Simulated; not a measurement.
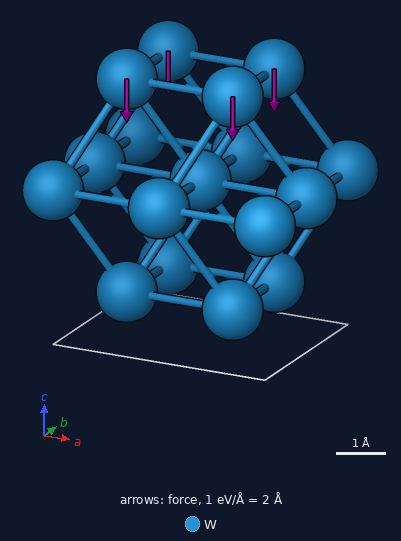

Starting geometry of a slab of composition W (cut from the Im-3m phase) with the computed forces as purple arrows. A ball-and-stick model of the cell of the calculation, outlined in the plane, without the vacuum, seen slightly off an axis.

Case: clean slab, lower planes held. The slab is the (1 1 0) face of W. 4 atoms are held fixed.

Computed with DFT PBE+D3(BJ), scalar-relativistic, plane waves, PAW.

Input file:
```yaml
crystal:
  lattice:
    - [5.4721979736, 0.0, 0.0]
    - [-1.8240659912, 5.1592377269, 0.0]
    - [0.0, 0.0, 20.4680309356]
  atoms:
    - { symbol: W, position: [0.25, 0.25, 0.3908534253] }
    - { symbol: W, position: [0.25, 0.75, 0.3908534253] }
    - { symbol: W, position: [0.75, 0.25, 0.3908534253] }
    - { symbol: W, position: [0.75, 0.75, 0.3908534253] }
    - { symbol: W, position: [0.5, 0.5, 0.5] }
    - { symbol: W, position: [0.5, 0.0, 0.5] }
    - { symbol: W, position: [0.0, 0.5, 0.5] }
    - { symbol: W, position: [0.0, 0.0, 0.5] }
    - { symbol: W, position: [0.75, 0.75, 0.6091465747] }
    - { symbol: W, position: [0.75, 0.25, 0.6091465747] }
    - { symbol: W, position: [0.25, 0.75, 0.6091465747] }
    - { symbol: W, position: [0.25, 0.25, 0.6091465747] }
basis:
  ecutwfc: 420
kpoints:
  mp_grid: { grid: [4, 4, 1] }
hamiltonian:
  xc: pbe
  dispersion: d3bj
scf:
  occupations: { method: gaussian, width: 0.1 }
output:
  forces: true
  eigenvalues: true
relax:
  adjacent_minimum: "off"
  f_tol: 0.03
  max_steps: 70
  constraints: [{ sites: [0, 1, 2, 3] }]
efield:
  axis: 3
  dipole_correction: true
  ramp_width: 0.04
```

Command:
```bash
dft run input.yaml --threads 4 --pin off --max-ram 10240MiB --backend cpu --events-out ev --progress --plain --runs-dir out
```

**Is this structure relaxed? If not, where do the atoms go?**

It isn't relaxed: the largest force vector, on W atoms, is 0.47 eV/Å. The atoms end up moving mostly along the starting forces (cosine between the two patterns 0.90). The largest moves, 0.098 Å, are those of W9, W10, W11 and W12. W9 goes along the normal (−c). The cell stays as it was. Near-neighbour distances that change, for instance: W1–W5 2.736 → 2.697 Å, W5–W10 3.159 → 3.125 Å, W1–W6 3.159 → 3.125 Å. After 1 accepted move (2 points after the start) the energy has fallen by 96.7 meV per cell of the calculation. The largest force component goes from 0.47 to 0.015 eV/Å. The line search rejected the trial step at point 1 of the run, counted from 0.

Timing: a run of the PBE+D3(BJ) relaxation behind this (12 atoms in its input) needed 21 s on 4 threads of Intel Xeon Platinum 8488C (Sapphire Rapids), with a peak memory of 1.5 GiB. The host was shared with other jobs. The program was a development build.
